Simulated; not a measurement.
Structure data:

```
CELL_PARAMETERS angstrom
7.92300 0.00000 0.00000
0.00000 7.92300 0.00000
0.00000 0.00000 7.92300
ATOMIC_POSITIONS crystal
Na 0.50000 0.00000 0.50000
Na 0.25000 0.25000 0.25000
Ag 0.12500 0.62500 0.12500
Ag 0.12500 0.87500 0.37500
Ag 0.37500 0.87500 0.12500
Ag 0.37500 0.62500 0.37500
Na 0.50000 0.50000 0.00000
Na 0.25000 0.75000 0.75000
Ag 0.12500 0.12500 0.62500
Ag 0.12500 0.37500 0.87500
Ag 0.37500 0.37500 0.62500
Ag 0.37500 0.12500 0.87500
Na 0.00000 0.00000 0.00000
Na 0.75000 0.25000 0.75000
Ag 0.62500 0.62500 0.62500
Ag 0.62500 0.87500 0.87500
Ag 0.87500 0.87500 0.62500
Ag 0.87500 0.62500 0.87500
Na 0.00000 0.50000 0.50000
Na 0.75000 0.75000 0.25000
Ag 0.62500 0.12500 0.12500
Ag 0.62500 0.37500 0.37500
Ag 0.87500 0.37500 0.12500
Ag 0.87500 0.12500 0.37500
```

What crystal do these data define?

Answer. The formula is NaAg2. The symmetry is that of Fd-3m (No. 227), on a face-centred cubic lattice. The arrangement is known as cubic Laves phase (C15, MgCu₂ type). In the cell are 8 Na, 16 Ag, which makes 8 formula units. Each Na atom is coordinated by twelve Ag and four Na (3.28 Å to Ag, 3.43 Å to Na). Around each Ag lie six Na and six Ag (3.28 Å to Na, 2.80 Å to Ag). The bonds build a three-dimensional framework.

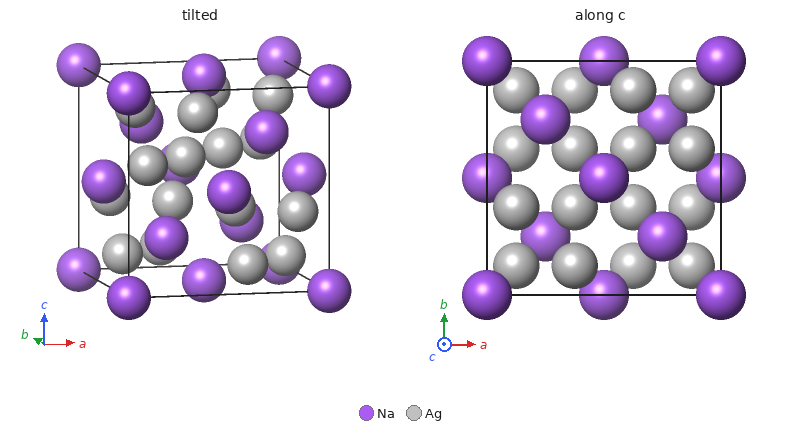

Crystal structure, spheres-only style, seen slightly off an axis and along the c axis. The conventional unit cell is outlined; an atom on or near a face, edge or corner is repeated at each equivalent position. Colours: sodium purple, silver light grey.

Starting structure: a structure as deposited in the Crystallography Open Database. Earlier steps of the study may have refined or changed the cell and positions. It was run through an electronic-structure code as a DFT input.

Timing: the run behind this (6 atoms in its input) took 28 s on 2 threads (processor not recorded). The program was a development build.
